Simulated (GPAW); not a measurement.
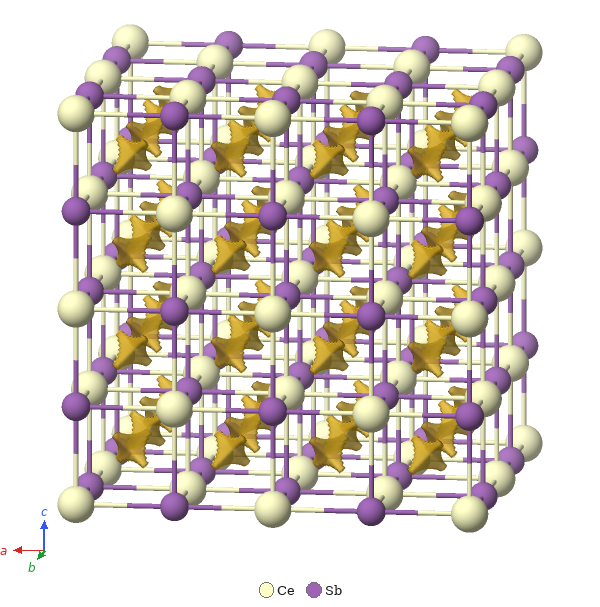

The yellow surface encloses the points that the centre of a probe sphere of radius 0.45 Å can occupy in CeSb (Fm-3m, No. 225), computed on a grid of about 0.13 Å (2×2×2 cells shown, view from a free direction; pale faces close the region where the box cuts it).

Hard-sphere model; covalent radii (Cordero): Ce 2.04 Å, Sb 1.39 Å.

Source of the atomic positions: an entry of the Crystallography Open Database, as set up for an electronic-structure calculation.

```
Ce Sb
1.0
     6.39900    0.00000    0.00000
     0.00000    6.39900    0.00000
     0.00000    0.00000    6.39900
Ce Sb
4 4
Direct
  0.00000 0.00000 0.00000
  0.00000 0.50000 0.50000
  0.50000 0.00000 0.50000
  0.50000 0.50000 0.00000
  0.50000 0.00000 0.00000
  0.50000 0.50000 0.50000
  0.00000 0.00000 0.50000
  0.00000 0.50000 0.00000
```

**Is the space open to the probe made of pockets or channels?**

They are isolated pockets that do not connect across cells.

**What share of the cell can the probe's centre reach?**

About 1.5 % of the volume (4 Å³ of 262.0 Å³).

**Give the largest included and the largest free sphere.**

The largest sphere that fits anywhere has a diameter of 1.46 Å; the largest that can travel through the crystal, about 0.6 Å.

**How does the connectivity change as the probe shrinks?**

Below a radius of about 0.29 Å the space forms a three-dimensional network. These are grid estimates, good to about 0.05 Å.

Timing: the PBE single point behind this (2 atoms in its input) took 1.8 min of wall time on one thread of Arm Neoverse V2. The host was shared with other jobs, which can slow a run.
